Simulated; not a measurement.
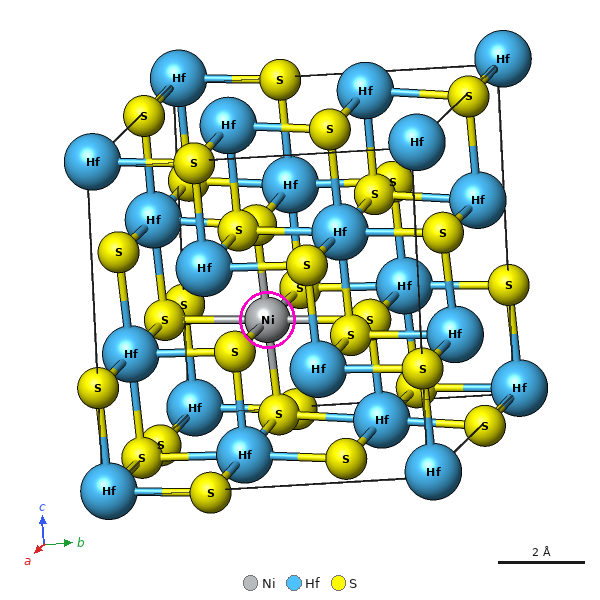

A ball-and-stick rendering, viewed slightly off an axis. The edges of the supercell are marked. The host is HfS2, in a cell of 27 sites, and the cell carries a charge of -1. A ring marks the defect's site.

> Identify the point defect.

Nickel on a hafnium site (a substitutional impurity). It is bonded to six S in a distorted octahedral arrangement at about 2.3 to 2.6 Å. Some metal-metal contacts may not be counted.

Calculation details: DFT PBE+D3(BJ), scalar-relativistic, plane waves, PAW; wavefunction cutoff 420 eV, 2×2×2 k-mesh, Gaussian smearing of 0.01 eV, collinear spins.

> Is a magnetic moment found?

Yes, a net moment of 1.0 μB per cell in this solution.

The atoms were relaxed in the host's cell with the program, DFT PBE+D3(BJ), scalar-relativistic, plane waves, PAW.

Cost: the PBE+D3(BJ) relaxation behind this (27 atoms in its input) took 7.4 min (wall time) on 4 threads of Arm Neoverse V2, with a peak memory of 2.7 GiB. The machine was shared, so the time is rough. The program was a development build.
